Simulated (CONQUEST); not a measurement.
**Mg: 7 runs along one coordinate**

System: Mg (I4/mmm, 2 atoms in the cell).
Method: Kohn-Sham DFT of a periodic cell, PBE, PseudoDojo NC PBE, no spin polarisation (CONQUEST 1.3).

The 7 runs differ only in the geometry, by an even scaling of the cell at fixed fractional positions. The structure derives from a Materials Project entry.

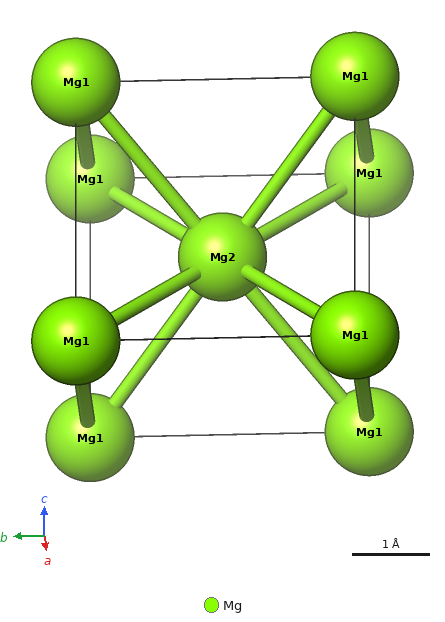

Figure 1. The structure of run 4 (ball-and-stick view of the cell of the calculation, seen at an oblique angle; atoms are numbered from 1 in the order of the input).

### Input of run 4
```
IO.Title Mg
IO.Coordinates coords.dat
IO.FractionalAtomicCoords T
IO.Iprint 2
IO.Iprint_init 1
General.NumberOfSpecies 1
General.PseudopotentialType hamann
AtomMove.TypeOfRun static
AtomMove.FullStress T
Grid.PointsAlongX 32
Grid.PointsAlongY 36
Grid.PointsAlongZ 36
DM.SolutionMethod diagon
Diag.MPMesh T
Diag.GammaCentred T
Diag.MPMeshX 8
Diag.MPMeshY 7
Diag.MPMeshZ 7
Diag.kT 0.00183747
minE.SCTolerance 1e-6
SC.MaxIters 100
IO.AtomChargeOutput T
%block ChemicalSpeciesLabel
1 24.310 Mg
%endblock
```

Command:
```bash
Conquest
```

Lattice vectors (Å) and fractional positions of run 4:
```
   3.358808    0.000000    0.000000
   0.000000    3.671983    0.000000
   0.000000    0.000000    3.671983
Mg  0.000000  0.000000  0.000000
Mg  0.500000  0.500000  0.500000
```

Run 2 has the same physical settings and fractional positions; its lattice vectors (Å) are:
```
   3.313413    0.000000    0.000000
   0.000000    3.622356    0.000000
   0.000000    0.000000    3.622356
```

### Results, with one run withheld

| run | volume per atom (Å³) | free energy per atom, from the lowest run given (meV) | pressure (GPa) |
| --- | --- | --- | --- |
| 1 | 21.286 | 14.76 | 3.27 |
| 2 | 21.738 | ? | ? |
| 3 | 22.191 | 2.29 | 1.33 |
| 4 | 22.644 | 0.03 | 0.29 |
| 5 | 23.097 | 0.00 | −0.24 |
| 6 | 23.550 | 1.88 | −1.08 |
| 7 | 24.003 | 5.91 | −1.69 |

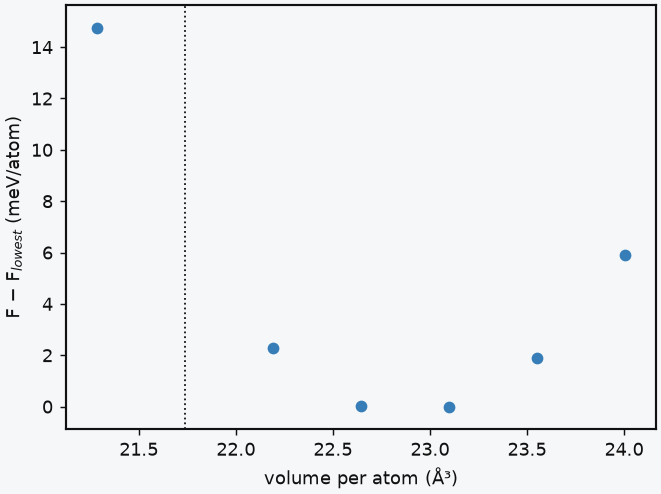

Figure 2. Free energy per atom of the runs given; the dotted line marks run 2.

Estimate the energy of run 2 from the others.

A cubic polynomial in V^(−2/3) (the Birch–Murnaghan form), fitted to the 6 runs given, misses them by at most 0.09 meV per atom. With x = V^(−2/3) − 0.12449 Å⁻², it reads F = −0.23425 + 332.46 x + 4.0409e+05 x² − 4.01e+05 x³ (meV per atom). At run 2 it gives 7.17 meV per atom, and the run itself gives 7.35. The slope of the fit gives a pressure −dF/dV of 2.18 GPa there, and the run prints 2.04 GPa. The two needn't agree exactly: the fit is approximate, and the printed stress carries an error of its own. The fit has its minimum at 22.880 Å³ per atom, where V d²F/dV² gives 38.8 GPa. Cell shape and fractional positions are held, so this is the stiffness under even scaling; the relaxed bulk modulus wasn't computed.

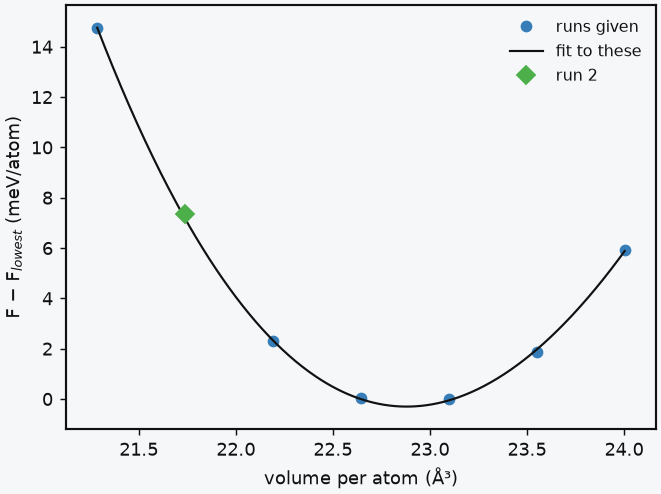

Figure 3. The fit and the withheld run.

### Some lines of the output (run 2)
```
[...]
      Using Fermi-Dirac smearing
          Free Energy (E-TS)               :      -118.765855778595935 Ha
          DFT Total Energy                 :      -118.762204839725712 Ha
          Free Energy (E-TS)               :      -118.763524212418659 Ha
          DFT Total Energy                 :      -118.762551795853668 Ha
          Free Energy (E-TS)               :      -118.762949035003160 Ha
          DFT Total Energy                 :      -118.762623954780594 Ha
          Free Energy (E-TS)               :      -118.762948188992198 Ha
          DFT Total Energy                 :      -118.762624254458458 Ha
          Free Energy (E-TS)               :      -118.762947799781259 Ha
          DFT Total Energy                 :      -118.762623868375542 Ha
      | Free Energy as E-TS      =      -118.762947799781259 Ha
      |* DFT total energy        =      -118.762623868375542 Ha
    force: Average pressure:      2.04322922 GPa
```

Notes: With a small basis of atomic orbitals these values can differ much from converged plane-wave results.

Time and hardware: 7 timed runs behind this (PBE equation of state) took 16 to 19 s of wall time each (median 17 s), on one thread of Intel Xeon Platinum 8488C (Sapphire Rapids). The hosts were shared, so the times are rough.
